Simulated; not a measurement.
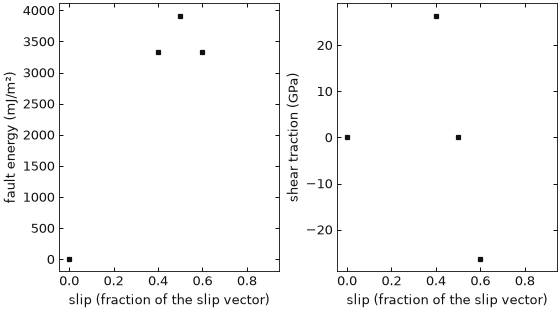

The plot gives the computed fault energy and shear traction against slip for Al₃Cu₂, space group P-3m1 (No. 164).

The given structure:
```yaml
crystal:
  lattice:
    - [-2.04929, -3.54948, 0.00000]
    - [2.04929, -3.54948, 0.00000]
    - [0.00000, 0.00000, 9.96420]
  atoms:
    - { symbol: Al, position: [0.00000, 0.00000, 0.75000] }
    - { symbol: Al, position: [0.00000, 0.00000, 0.25000] }
    - { symbol: Al, position: [0.66667, 0.66667, 0.92575] }
    - { symbol: Al, position: [0.66667, 0.66667, 0.42575] }
    - { symbol: Al, position: [0.33333, 0.33333, 0.07425] }
    - { symbol: Al, position: [0.33333, 0.33333, 0.57425] }
    - { symbol: Cu, position: [0.66667, 0.66667, 0.17114] }
    - { symbol: Cu, position: [0.66667, 0.66667, 0.67114] }
    - { symbol: Cu, position: [0.33333, 0.33333, 0.82886] }
    - { symbol: Cu, position: [0.33333, 0.33333, 0.32886] }
```

How it was computed, with an electronic-structure code: rigid slide of a crystal across a plane by tilting cell vector c, one fault a cell, unrelaxed, by plane-wave density functional theory with PAW datasets, free energies less that of the undisturbed cell; scalar-relativistic. Level: PBEsol, no spin polarisation.

| setting | value |
| --- | --- |
| wave cutoff | 420 eV |
| k mesh | 13×13×5 |
| occupations | Gaussian |
| smearing width | 0.15 eV |
| k shift | (0, 0, 0) (mesh steps) |
| start | relaxed |
| height of the cut | 0 (fraction of cell vector c) |
| slip vector | (1, 0) (multiples of cell vectors a and b) |

The points at slip 0.6, 0.7, 0.8 and 0.9 follow from computed ones by symmetry.

The points at slip 0.1, 0.2, 0.3, 0.7, 0.8 and 0.9 are left out of the plot. What values does the calculation give there?

```csv
slip (fraction of the slip vector),fault energy (mJ/m²),shear traction (GPa)
0.1,198.8,10.03
0.2,864.4,22.80
0.3,2036.5,32.89
0.7,2036.5,-32.89
0.8,864.4,-22.80
0.9,198.8,-10.03
```

Time and hardware: 6 of the runs behind this (PBEsol single point; inputs of 10 atoms) took 14 to 66 s of wall time each (median 54 s), on 2 threads of Intel Xeon 6975P-C (Granite Rapids). Launch command: `dft run input.yaml --threads 2 --pin off --max-ram 5120MiB --backend cpu --events-out ev --progress --plain --runs-dir out`. The hosts were shared with other jobs. The program was a development build.
